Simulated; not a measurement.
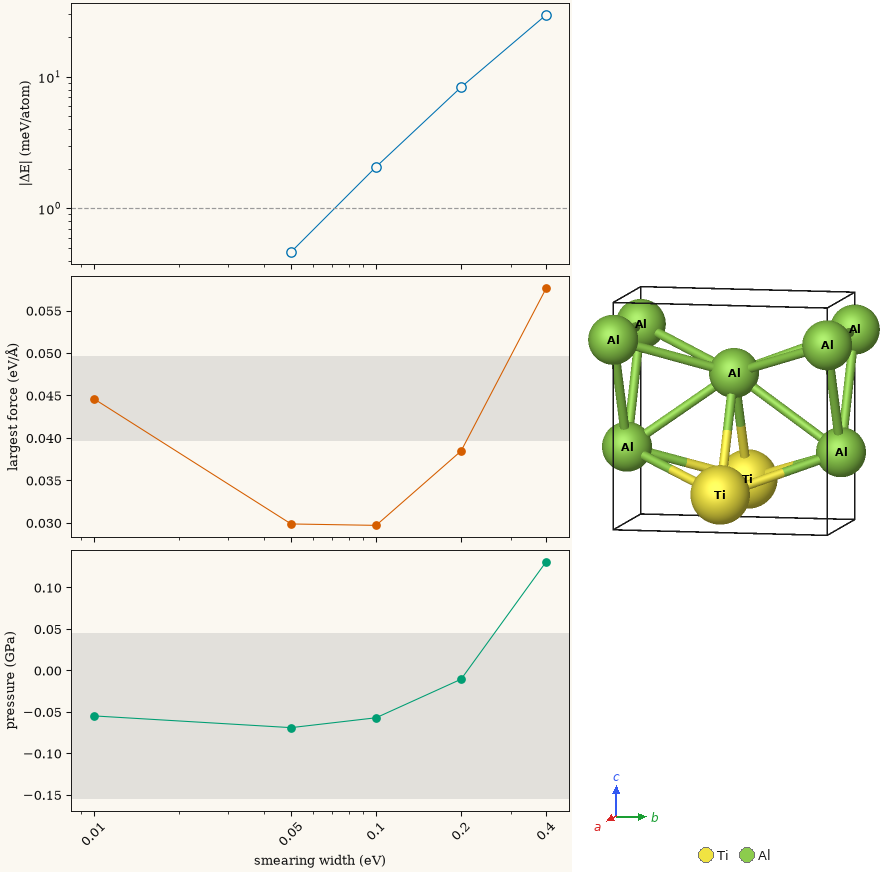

Beside the plot: the structure in its conventional cell.

Convergence test: the smearing width is varied and all else is held.
- system: TiAl₃ (Pmm2, 4 atoms in the cell)
- method: unnamed code, DFT PBE, scalar-relativistic, plane waves, PAW; cutoff 420 eV, 7×5×5 k-mesh, Gaussian smearing
ΔE is the free energy less its value at the smallest setting, 0.01 eV.
Dashed lines or grey bands mark the tolerance: 1 meV/atom, 0.005 eV/Å and 0.1 GPa.
On logarithmic panels, open markers lie below the reference value and filled ones above.

### From which setting is the free energy converged to 1 meV/atom?

The free energy is within 1 meV/atom of the smallest setting's value from 0.05 eV down. It is off by 30 meV/atom at 0.4 eV, 8.3 meV/atom at 0.2 eV and 2.1 meV/atom at 0.1 eV (always below it). The free energy falls with the width because it holds the −TS term of the fractional occupations.

### How does the largest force behave (tolerance 0.005 eV/Å)?

The largest force at the last setting but one, 0.05 eV, is still more than 0.005 eV/Å from the smallest setting's value, so the scan doesn't show it converged. It is 0.058 eV/Å at 0.4 eV, 0.030 eV/Å at 0.1 eV, 0.030 eV/Å at 0.05 eV and 0.045 eV/Å at 0.01 eV.

### How does the pressure behave (tolerance 0.1 GPa)?

The pressure is within 0.1 GPa of the smallest setting's value from 0.2 eV down. It is 0.13 GPa at 0.4 eV and −0.05 GPa at 0.01 eV.

Cost: 5 timed runs behind this (PBE single point; inputs of 4 atoms) needed 6.6 to 8.1 s of wall time each (median 6.8 s), on one thread of AMD EPYC (Zen 3). Launch command: `dft run input.yaml --threads 1 --pin off --max-ram 2560MiB --backend cpu --events-out ev --progress --plain --runs-dir out`. The hosts were shared with other jobs. The program was a development build.
